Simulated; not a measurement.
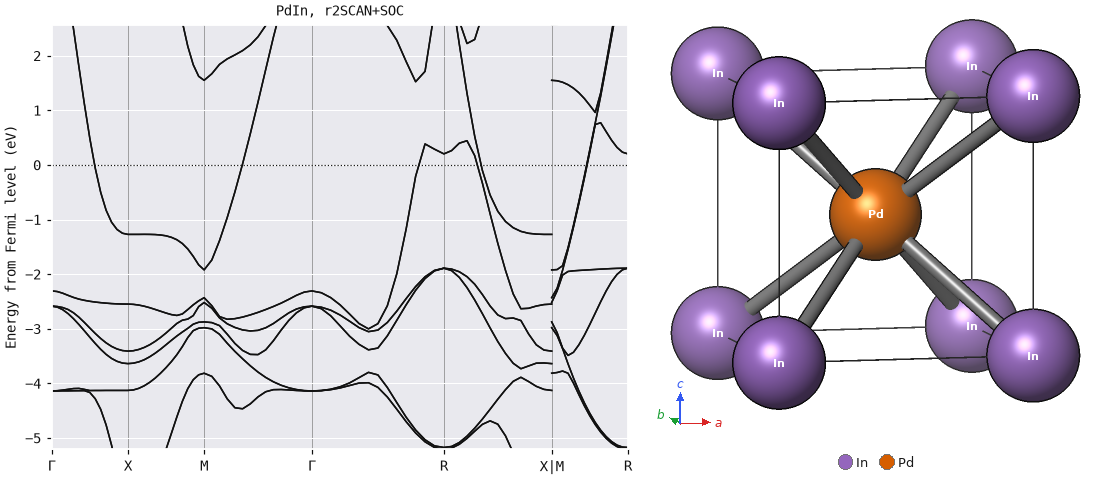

Band structure, beside the structure. Energies are counted from the Fermi level.

The material is CsCl-type PdIn, space group Pm-3m, 2 atoms in the cell; cubic a = 3.272 Å.

Method: r2SCAN, built-in PAW, spin-orbit coupling, no magnetisation, 6×6×6 k mesh, 500 eV cutoff, Fermi-Dirac smearing of 0.05 eV.

### Metal, semiconductor or insulator?

A metal: 4 spinor bands cross the Fermi level along this path (the two partners of a degenerate pair count as two).

### On which lines of the path do bands cross the Fermi level?

Bands cross the Fermi level on Γ–X, M–Γ, Γ–R, R–X and M–R, and not on X–M.

The PAW data sets were made with another functional. The k mesh is thin for a metal, so its Fermi level is uncertain. The cell comes from a database of computed structures, and whether it is the stable form of this composition wasn't checked.

Run time: a run of the r2SCAN band structure with spin-orbit coupling behind this (2 atoms in its input) took 27 s on 2 threads of Arm Neoverse V2, with a peak memory of 0.53 GiB. The host was shared, and the program was a development build.
